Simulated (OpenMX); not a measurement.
# A series of single points on Cd

System: Cd (Im-3m, 1 atom in the cell).
Method: Kohn-Sham DFT of a periodic cell, PBE, OpenMX 2013 PBE set, no spin polarisation (OpenMX 3.8.5).

The 7 runs differ only in the geometry, by an even scaling of the cell at fixed fractional positions. The structure derives from a Materials Project entry.

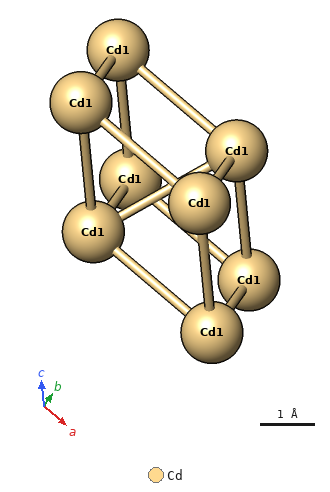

Figure 1. The structure of run 4 (ball-and-stick view of the cell of the calculation, seen slightly off an axis; atoms are numbered from 1 in the order of the input).

**Input of run 4**
```
System.CurrrentDirectory             ./
System.Name                          Cd
DATA.PATH                            ./DFT_DATA13
level.of.stdout                      1
level.of.fileout                     0
Species.Number                       1
<Definition.of.Atomic.Species
  Cd  Cd7.0-s3p2d2           Cd_PBE13
Definition.of.Atomic.Species>

Atoms.Number                         1
Atoms.SpeciesAndCoordinates.Unit     FRAC
<Atoms.SpeciesAndCoordinates
    1  Cd    0.0000000000    0.0000000000    0.0000000000   6.000  6.000
Atoms.SpeciesAndCoordinates>

Atoms.UnitVectors.Unit               Ang
<Atoms.UnitVectors
    -1.7843220000    1.7843220000    1.7843220000
     1.7843220000   -1.7843220000    1.7843220000
     1.7843220000    1.7843220000   -1.7843220000
Atoms.UnitVectors>

scf.XcType                           GGA-PBE
scf.SpinPolarization                 off
scf.ElectronicTemperature            580.226
scf.energycutoff                     260.0
scf.maxIter                          100
scf.EigenvalueSolver                 band
scf.Kgrid                            11 11 11
scf.Mixing.Type                      rmm-diisk
scf.Init.Mixing.Weight               0.05
scf.Min.Mixing.Weight                0.001
scf.Max.Mixing.Weight                0.3
scf.Mixing.History                   25
scf.Mixing.StartPulay                8
scf.criterion                        1.0e-8
scf.stress.tensor                    on
MD.Type                              nomd
```

Command:
```bash
openmx Cd.dat -nt 1 > Cd.std
```

Run 5 has the same physical settings and fractional positions; its lattice vectors (Å) are:
```
  -1.796139    1.796139    1.796139
   1.796139   -1.796139    1.796139
   1.796139    1.796139   -1.796139
```

**Results, with one run withheld**

| run | volume per atom (Å³) | free energy per atom, from the lowest run given (meV) |
| --- | --- | --- |
| 1 | 21.360 | 25.85 |
| 2 | 21.815 | 15.37 |
| 3 | 22.269 | 8.07 |
| 4 | 22.724 | 3.01 |
| 5 | 23.178 | ? |
| 6 | 23.633 | 0.00 |
| 7 | 24.087 | 1.13 |

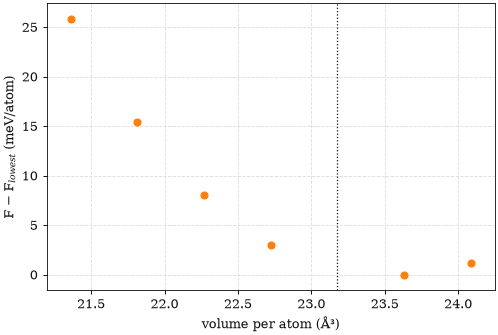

Figure 2. Free energy per atom of the runs given; the dotted line marks run 5.

Estimate the energy of run 5 from the others.

A cubic polynomial in V^(−2/3) (the Birch–Murnaghan form), fitted to the 6 runs given, misses them by at most 0.10 meV per atom. With x = V^(−2/3) − 0.12505 Å⁻², it reads F = 4.0575 + 2523.3 x + 3.9383e+05 x² + 2.6625e+06 x³ (meV per atom). At run 5 it gives 0.53 meV per atom, and the run itself gives 0.47. The fit has its minimum at 23.544 Å³ per atom, where V d²F/dV² gives 32.9 GPa: the bulk modulus at this level, since symmetry fixes the shape and the positions.

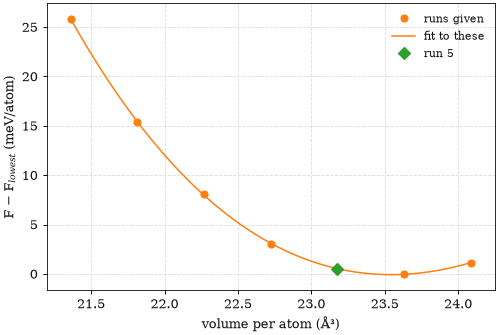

Figure 3. The fit and the withheld run.

**Some lines of the output (run 5)**
```
[...]
  Cell_Volume =    156.414266005855 (Bohr^3)
        Total energy (Hartree) at MD = 1
   kloop=0
   kloop=1
   kloop=665
```

Notes: With a small basis of atomic orbitals these values can differ much from converged plane-wave results.

Cost: 7 timed runs behind this (PBE single point) took 29 to 40 s of wall time each (median 30 s), on one thread of Intel Xeon 6975P-C (Granite Rapids). The hosts were shared with other jobs.
